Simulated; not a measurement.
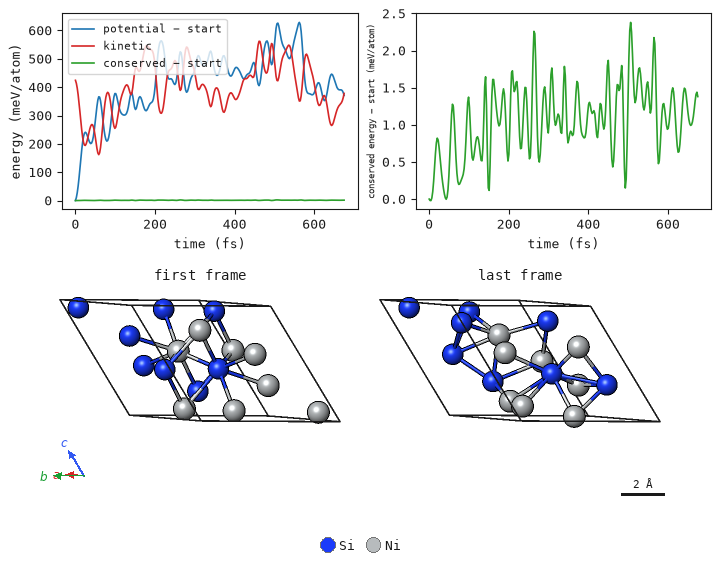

A Born-Oppenheimer molecular dynamics run of a 16-atom cell of SiNi (set up in P2_13), 675 fs long. The cell was cut from the crystal with space group P2_13. Style: ball-and-stick. Shown: the reduced simulation cell, from a free direction. Bonds to atoms that aren't drawn are left out. Lengths and directions refer to the drawn axes.

All numbers below come from DFT PBE, scalar-relativistic, plane waves, PAW. Set-up: plane-wave cutoff 420 eV; k-point mesh 2 × 2 × 2; Fermi-Dirac smearing 0.3 eV; low-accuracy preset; volume 1.1 times that of the reference cell; Nosé-Hoover thermostat (NVT); set temperature 3500 K; time step 2.25 fs; thermostat time 50.0 fs.

Question: Is this trajectory numerically sound?

Answer: The conserved quantity stays between −0.02 and 2.4 meV per atom of its start. A straight-line fit has a slope that amounts to +0.73 meV per atom over 675 fs (0.2 % of the mean kinetic energy), and the ripple about it is 0.5 % of the kinetic energy's fluctuation. With a drift under 2 % and a ripple under 7 %, the integration is accurate. The mean temperature in the second half is 3417 K (standard deviation 628 K). The potential energy in the second half lies on average 469 meV per atom above the first frame.

Limits of the set-up: the k-point mesh may be coarse for a cell with partly filled bands; the program's low-accuracy preset was used.

Cost: 17 min on 2 threads of Arm Neoverse V2 (shared host), peak memory 0.81 GiB.

PAW datasets: the set soft_1.
